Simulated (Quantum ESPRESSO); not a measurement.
Projected density-of-states run, with input and output: Nb

Nb (P-1, 2 atoms in the cell), computed with Kohn-Sham DFT of a periodic cell, RPBE, PseudoDojo 0.4.1 SR LDA standard, no spin polarisation (Quantum ESPRESSO 7.5).

The structure derives from an entry of the Crystallography Open Database.

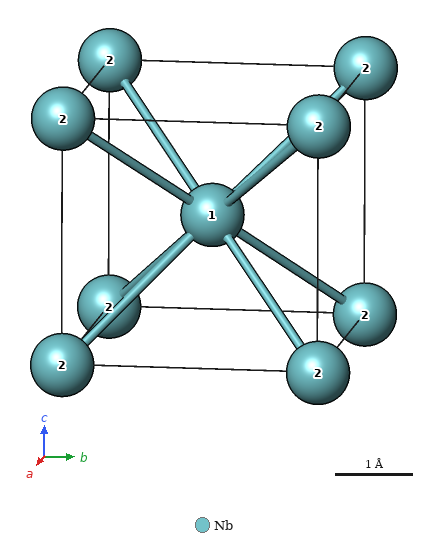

Fig. 1: The input geometry (ball-and-stick view of the cell of the calculation, seen slightly off an axis; atoms are numbered from 1 in the order of the input). An atom can appear more than once, as a periodic image. Near neighbours in the periodic cell (some may lie outside the picture): Nb has 8 Nb at 2.82 to 2.94 Å.

**The input**
```
&CONTROL
  calculation = 'scf'
  prefix = 'pwscf'
  outdir = './tmp'
  pseudo_dir = './pseudo'
  tprnfor = .true.
  tstress = .true.
  disk_io = 'low'
/
&SYSTEM
  ibrav = 0
  nat = 2
  ntyp = 1
  ecutwfc = 82
  nbnd = 20
  input_dft = 'rpbe'
  occupations = 'smearing'
  smearing = 'fd'
  degauss = 0.00367493
/
&ELECTRONS
  conv_thr = 4d-10
  electron_maxstep = 120
  mixing_beta = 0.5
/
ATOMIC_SPECIES
Nb    92.9064 Nb.upf
CELL_PARAMETERS angstrom
  -0.0149261600   -3.3396111300    0.0295278500
  -3.4119101300   -0.0149261600   -0.0247573600
  -0.0247573600    0.0295278500   -3.3027687600
ATOMIC_POSITIONS crystal
Nb     0.5056952700    0.4980694200    0.5045485000
Nb     0.9943047300    0.0019305800    0.9954515000
K_POINTS automatic
7 7 7 0 0 0
```

**File pp_density.in**
```
&INPUTPP
  prefix = 'pwscf'
  outdir = './tmp'
  filplot = 'density.dat'
  plot_num = 0
/
&PLOT
  nfile = 1
  filepp(1) = 'density.dat'
  iflag = 3
  output_format = 6
  fileout = 'density.cube'
/
```

**File pp_potential.in**
```
&INPUTPP
  prefix = 'pwscf'
  outdir = './tmp'
  filplot = 'potential.dat'
  plot_num = 11
/
&PLOT
  nfile = 1
  filepp(1) = 'potential.dat'
  iflag = 3
  output_format = 6
  fileout = 'potential.cube'
/
```

**File pp_elf.in**
```
&INPUTPP
  prefix = 'pwscf'
  outdir = './tmp'
  filplot = 'elf.dat'
  plot_num = 8
/
&PLOT
  nfile = 1
  filepp(1) = 'elf.dat'
  iflag = 3
  output_format = 6
  fileout = 'elf.cube'
/
```

**File nscf.in**
```
&CONTROL
  calculation = 'nscf'
  prefix = 'pwscf'
  outdir = './tmp'
  pseudo_dir = './pseudo'
  disk_io = 'low'
/
&SYSTEM
  ibrav = 0
  nat = 2
  ntyp = 1
  ecutwfc = 82
  nbnd = 20
  input_dft = 'rpbe'
  occupations = 'tetrahedra_opt'
/
&ELECTRONS
  conv_thr = 1d-08
  electron_maxstep = 120
  mixing_beta = 0.5
/
ATOMIC_SPECIES
Nb    92.9064 Nb.upf
CELL_PARAMETERS angstrom
  -0.0149261600   -3.3396111300    0.0295278500
  -3.4119101300   -0.0149261600   -0.0247573600
  -0.0247573600    0.0295278500   -3.3027687600
ATOMIC_POSITIONS crystal
Nb     0.5056952700    0.4980694200    0.5045485000
Nb     0.9943047300    0.0019305800    0.9954515000
K_POINTS automatic
11 11 11 0 0 0
```

**File projwfc.in**
```
&PROJWFC
  prefix = 'pwscf'
  outdir = './tmp'
  filpdos = 'p'
  Emin = 2
  Emax = 27
  DeltaE = 0.05
/
```

Launch command:
```bash
OMP_NUM_THREADS=1 pw.x -in pw.in > pw.out
OMP_NUM_THREADS=1 pp.x -in pp_density.in > pp_density.out
OMP_NUM_THREADS=1 pp.x -in pp_potential.in > pp_potential.out
OMP_NUM_THREADS=1 pp.x -in pp_elf.in > pp_elf.out
OMP_NUM_THREADS=1 pw.x -in nscf.in > nscf.out
OMP_NUM_THREADS=1 projwfc.x -in projwfc.in > projwfc.out
```

**What the program printed**
```
This program is part of the open-source Quantum ESPRESSO suite
     for quantum simulation of materials; please cite
         "P. Giannozzi et al., J. Phys.:Condens. Matter 21 395502 (2009);
         "P. Giannozzi et al., J. Phys.:Condens. Matter 29 465901 (2017);
         "P. Giannozzi et al., J. Chem. Phys. 152 154105 (2020);
          URL
     in publications or presentations arising from this work. More details at

     IMPORTANT: XC functional enforced from input :
     Exchange-correlation= RPBE
                           (   1   4  44   4   0   0   0)
     Any further DFT definition will be discarded
     Please, verify this is what you really want

     Message from routine setup:
     using ibrav=0 with symmetry is DISCOURAGED, use correct ibrav instead

     G-vector sticks info
     --------------------
     sticks:   dense  smooth     PW     G-vecs:    dense   smooth      PW
     Sum        1061    1061    309                25451    25451    4011

     Using Slab Decomposition

     bravais-lattice index     =            0
     lattice parameter (alat)  =       6.3113  a.u.
     unit-cell volume          =     253.9227 (a.u.)^3
     number of atoms/cell      =            2
     number of atomic types    =            1
     number of electrons       =        26.00
     number of Kohn-Sham states=           20
     kinetic-energy cutoff     =      82.0000  Ry
     charge density cutoff     =     328.0000  Ry
     scf convergence threshold =      4.0E-10
     mixing beta               =       0.5000
     number of iterations used =            8  plain     mixing
     Exchange-correlation= RPBE
                           (   1   4  44   4   0   0   0)

     celldm(1)=   6.311260  celldm(2)=   0.000000  celldm(3)=   0.000000
     celldm(4)=   0.000000  celldm(5)=   0.000000  celldm(6)=   0.000000

     crystal axes: (cart. coord. in units of alat)
               a(1) = (  -0.004469  -0.999951   0.008841 )
               a(2) = (  -1.021599  -0.004469  -0.007413 )
               a(3) = (  -0.007413   0.008841  -0.988920 )

     reciprocal axes: (cart. coord. in units 2 pi/alat)
               b(1) = (  0.004440 -1.000148 -0.008975 )
               b(2) = ( -0.978931  0.004440  0.007378 )
               b(3) = (  0.007378 -0.008975 -1.011340 )

     PseudoPot. # 1 for Nb read from file:
     Nb.upf
     Pseudo is Norm-conserving + core correction, Zval = 13.0
     Generated using ONCVPSP code by D. R. Hamann
     Using radial grid of 1640 points,  6 beta functions with:
                l(1) =   0
                l(2) =   0
                l(3) =   1
                l(4) =   1
                l(5) =   2
                l(6) =   2

     atomic species   valence    mass     pseudopotential
     Nb               13.00    92.90640     Nb( 1.00)

      2 Sym. Ops., with inversion, found ( 1 have fractional translation)

   Cartesian axes

     site n.     atom                  positions (alat units)
         1        Nb     tau(   1) = (  -0.5148273  -0.5034356  -0.4981790  )
         2        Nb     tau(   2) = (  -0.0137952  -0.9854635  -0.9756448  )

     number of k points=   172  Fermi-Dirac smearing, width (Ry)=  0.0037

     Number of k-points >= 100: set verbosity='high' to print them.

     Dense  grid:    25451 G-vectors     FFT dimensions: (  40,  40,  36)

     Initial potential from superposition of free atoms

     starting charge      25.9963, renormalised to      26.0000
     Starting wfcs are   20 randomized atomic wfcs

     Self-consistent Calculation

     iteration #  1     ecut=    82.00 Ry     beta= 0.50
     Davidson diagonalization with overlap
     ethr =  1.00E-02,  avg # of iterations =  4.0

     Threshold (ethr) on eigenvalues was too large:
     Diagonalizing with lowered threshold

     Davidson diagonalization with overlap
     ethr =  5.30E-04,  avg # of iterations =  1.8

     total energy              =    -249.94114574 Ry
     estimated scf accuracy    <       0.14978440 Ry

     iteration #  2     ecut=    82.00 Ry     beta= 0.50
     Davidson diagonalization with overlap
     ethr =  5.76E-04,  avg # of iterations =  2.4

     total energy              =    -249.95634546 Ry
     estimated scf accuracy    <       0.00951944 Ry

     iteration #  3     ecut=    82.00 Ry     beta= 0.50
     Davidson diagonalization with overlap
     ethr =  3.66E-05,  avg # of iterations =  3.0

     total energy              =    -249.95715985 Ry
     estimated scf accuracy    <       0.00105164 Ry

     iteration #  4     ecut=    82.00 Ry     beta= 0.50
     Davidson diagonalization with overlap
     ethr =  4.04E-06,  avg # of iterations =  1.8

     total energy              =    -249.95721683 Ry
     estimated scf accuracy    <       0.00002266 Ry

     iteration #  5     ecut=    82.00 Ry     beta= 0.50
     Davidson diagonalization with overlap
     ethr =  8.71E-08,  avg # of iterations =  2.1

     total energy              =    -249.95722296 Ry
     estimated scf accuracy    <       0.00000082 Ry

     iteration #  6     ecut=    82.00 Ry     beta= 0.50
     Davidson diagonalization with overlap
     ethr =  3.15E-09,  avg # of iterations =  2.1

     total energy              =    -249.95722294 Ry
     estimated scf accuracy    <       0.00000021 Ry

     iteration #  7     ecut=    82.00 Ry     beta= 0.50
     Davidson diagonalization with overlap
     ethr =  8.19E-10,  avg # of iterations =  2.0

     total energy              =    -249.95722300 Ry
     estimated scf accuracy    <       0.00000001 Ry

     iteration #  8     ecut=    82.00 Ry     beta= 0.50
     Davidson diagonalization with overlap
     ethr =  5.09E-11,  avg # of iterations =  2.0

     End of self-consistent calculation

     Number of k-points >= 100: set verbosity='high' to print the bands.

     the Fermi energy is    17.1091 ev

!    total energy              =    -249.95722300 Ry
     estimated scf accuracy    <          3.6E-10 Ry
     smearing contrib. (-TS)   =      -0.00221632 Ry
     internal energy E=F+TS    =    -249.95500668 Ry

     The total energy is F=E-TS. E is the sum of the following terms:
     one-electron contribution =     -34.27665790 Ry
     hartree contribution      =      31.20555177 Ry
     xc contribution           =     -52.67472646 Ry
     ewald contribution        =    -194.20917409 Ry

     convergence has been achieved in   8 iterations

     Forces acting on atoms (cartesian axes, Ry/au):

     atom    1 type  1   force =    -0.00285042    0.00959702    0.00712488
     atom    2 type  1   force =     0.00285042   -0.00959702   -0.00712488

     Total force =     0.017378     Total SCF correction =     0.000004

     Computing stress (Cartesian axis) and pressure

          total   stress  (Ry/bohr**3)                   (kbar)     P=      -18.16
  -0.00026228   0.00000901   0.00001125          -38.58        1.33        1.66
   0.00000901  -0.00008240  -0.00000559            1.33      -12.12       -0.82
   0.00001125  -0.00000559  -0.00002562            1.66       -0.82       -3.77

=------------------------------------------------------------------------------=
   JOB DONE.
=------------------------------------------------------------------------------=
```

**File pp_density.out**
```
This program is part of the open-source Quantum ESPRESSO suite
     for quantum simulation of materials; please cite
         "P. Giannozzi et al., J. Phys.:Condens. Matter 21 395502 (2009);
         "P. Giannozzi et al., J. Phys.:Condens. Matter 29 465901 (2017);
         "P. Giannozzi et al., J. Chem. Phys. 152 154105 (2020);
          URL
     in publications or presentations arising from this work. More details at

     ./tmp/pwscf.save/

     IMPORTANT: XC functional enforced from input :
     Exchange-correlation= RPBE
                           (   1   4  44   4   0   0   0)
     Any further DFT definition will be discarded
     Please, verify this is what you really want

     G-vector sticks info
     --------------------
     sticks:   dense  smooth     PW     G-vecs:    dense   smooth      PW
     Sum        1061    1061    309                25451    25451    4011

     Using Slab Decomposition

     Calling punch_plot, plot_num =   0
     Writing data to file  density.dat
     Reading data from file  density.dat

     Writing data to be plotted to file density.cube
     Plot Type: 3D                     Output format: Gaussian cube

=------------------------------------------------------------------------------=
   JOB DONE.
=------------------------------------------------------------------------------=
```

**File pp_elf.out**
```
This program is part of the open-source Quantum ESPRESSO suite
     for quantum simulation of materials; please cite
         "P. Giannozzi et al., J. Phys.:Condens. Matter 21 395502 (2009);
         "P. Giannozzi et al., J. Phys.:Condens. Matter 29 465901 (2017);
         "P. Giannozzi et al., J. Chem. Phys. 152 154105 (2020);
          URL
     in publications or presentations arising from this work. More details at

     ./tmp/pwscf.save/

     IMPORTANT: XC functional enforced from input :
     Exchange-correlation= RPBE
                           (   1   4  44   4   0   0   0)
     Any further DFT definition will be discarded
     Please, verify this is what you really want

     G-vector sticks info
     --------------------
     sticks:   dense  smooth     PW     G-vecs:    dense   smooth      PW
     Sum        1061    1061    309                25451    25451    4011

     Using Slab Decomposition

     Calling punch_plot, plot_num =   8
     Message from routine do_elf_kin:
     elf/kin + US not fully implemented
     Writing data to file  elf.dat
     Reading data from file  elf.dat

     Writing data to be plotted to file elf.cube
     Plot Type: 3D                     Output format: Gaussian cube

=------------------------------------------------------------------------------=
   JOB DONE.
=------------------------------------------------------------------------------=
```

**File projwfc.out**
```
This program is part of the open-source Quantum ESPRESSO suite
     for quantum simulation of materials; please cite
         "P. Giannozzi et al., J. Phys.:Condens. Matter 21 395502 (2009);
         "P. Giannozzi et al., J. Phys.:Condens. Matter 29 465901 (2017);
         "P. Giannozzi et al., J. Chem. Phys. 152 154105 (2020);
          URL
     in publications or presentations arising from this work. More details at

     ./tmp/pwscf.save/

     IMPORTANT: XC functional enforced from input :
     Exchange-correlation= RPBE
                           (   1   4  44   4   0   0   0)
     Any further DFT definition will be discarded
     Please, verify this is what you really want

     G-vector sticks info
     --------------------
     sticks:   dense  smooth     PW     G-vecs:    dense   smooth      PW
     Sum        1061    1061    315                25451    25451    4075

     Using Slab Decomposition

     Optimized tetrahedron method (read from file)
     [opt_tetra]  Optimized tetrahedron method is used.

     Calling projwave ....

  Problem Sizes
  natomwfc =           20
  nbnd     =           20
  nkstot   =          666
  npwx     =         3211
  nkb      =           36

     Atomic states used for projection
     (read from pseudopotential files):

     state #   1: atom   1 (Nb ), wfc  1 (l=0 m= 1)
     state #   2: atom   1 (Nb ), wfc  2 (l=1 m= 1)
     state #   3: atom   1 (Nb ), wfc  2 (l=1 m= 2)
     state #   4: atom   1 (Nb ), wfc  2 (l=1 m= 3)
     state #   5: atom   1 (Nb ), wfc  3 (l=2 m= 1)
     state #   6: atom   1 (Nb ), wfc  3 (l=2 m= 2)
     state #   7: atom   1 (Nb ), wfc  3 (l=2 m= 3)
     state #   8: atom   1 (Nb ), wfc  3 (l=2 m= 4)
     state #   9: atom   1 (Nb ), wfc  3 (l=2 m= 5)
     state #  10: atom   1 (Nb ), wfc  4 (l=0 m= 1)
     state #  11: atom   2 (Nb ), wfc  1 (l=0 m= 1)
     state #  12: atom   2 (Nb ), wfc  2 (l=1 m= 1)
     state #  13: atom   2 (Nb ), wfc  2 (l=1 m= 2)
     state #  14: atom   2 (Nb ), wfc  2 (l=1 m= 3)
     state #  15: atom   2 (Nb ), wfc  3 (l=2 m= 1)
     state #  16: atom   2 (Nb ), wfc  3 (l=2 m= 2)
     state #  17: atom   2 (Nb ), wfc  3 (l=2 m= 3)
     state #  18: atom   2 (Nb ), wfc  3 (l=2 m= 4)
     state #  19: atom   2 (Nb ), wfc  3 (l=2 m= 5)
     state #  20: atom   2 (Nb ), wfc  4 (l=0 m= 1)

[... projections at each k point ...]
Lowdin Charges:

     Atom #   1: total charge =  12.9521, s =  2.6671,
     Atom #   1: total charge =  12.9521, p =  5.9785, pz=  1.9929, px=  1.9927, py=  1.9929,
     Atom #   1: total charge =  12.9521, d =  4.3065, dz2=  0.7907, dxz=  0.9163, dyz=  0.8998, dx2-y2=  0.7734, dxy=  0.9263,
     Atom #   2: total charge =  12.9521, s =  2.6671,
     Atom #   2: total charge =  12.9521, p =  5.9785, pz=  1.9929, px=  1.9927, py=  1.9929,
     Atom #   2: total charge =  12.9521, d =  4.3065, dz2=  0.7907, dxz=  0.9163, dyz=  0.8998, dx2-y2=  0.7734, dxy=  0.9263,
     Spilling Parameter:   0.0037

=------------------------------------------------------------------------------=
   JOB DONE.
=------------------------------------------------------------------------------=
```

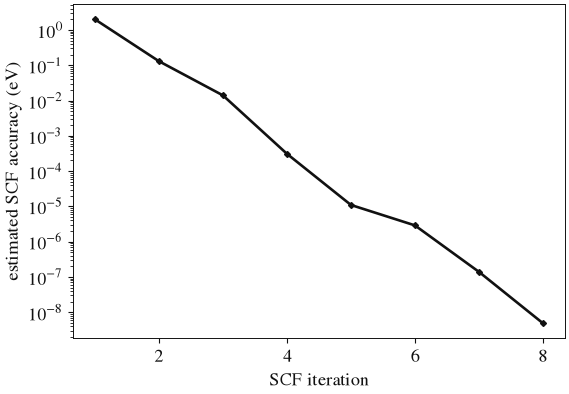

Fig. 2: Convergence of the self-consistent field: estimated SCF accuracy against the iteration. The field takes 8 iterations in all.

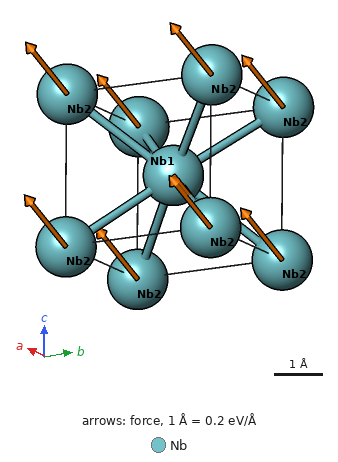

Fig. 3: Forces on the atoms as orange arrows (ball-and-stick view of the cell of the calculation, seen at an oblique angle; atoms are numbered from 1 in the order of the input). The largest act on Nb1, Nb2 (0.32 eV/Å). The geometry is not a stationary point of this energy.

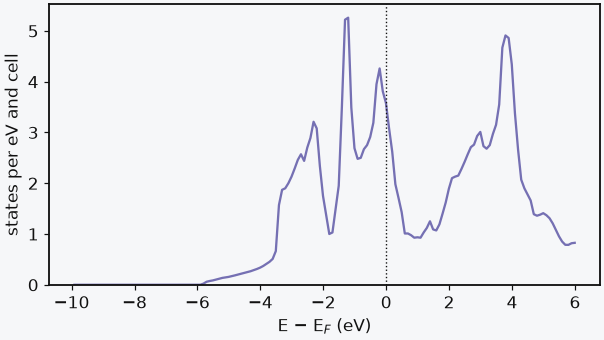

Fig. 4: Density of states from the levels on the mesh of the run, whose fine structure reflects that mesh, with energies from the Fermi level of the run. At the top of the window the curve may fall because the computed bands end.

**Key numbers**

| quantity | value |
| --- | --- |
| outcome | converged |
| space group (tolerance 0.01 Å) | P-1 (2) |
| electrons treated | 26 |
| free energy | −3400.8413 eV |
| Fermi energy | 17.109 eV |
| gap on the k-point mesh | none (metallic) |
| pressure | −1.82 GPa |
| largest force (length of the vector) | 0.316 eV/Å |
| hardware | 1 thread of Intel Xeon (Sapphire Rapids), 16 GiB of memory available, shared host |
| wall time | 5 min |
| peak memory | 0.66 GiB |

**Remarks**

Further notes kept with the run: potentials made for another functional. Points of doubt noted for this run: potentials made for another functional.
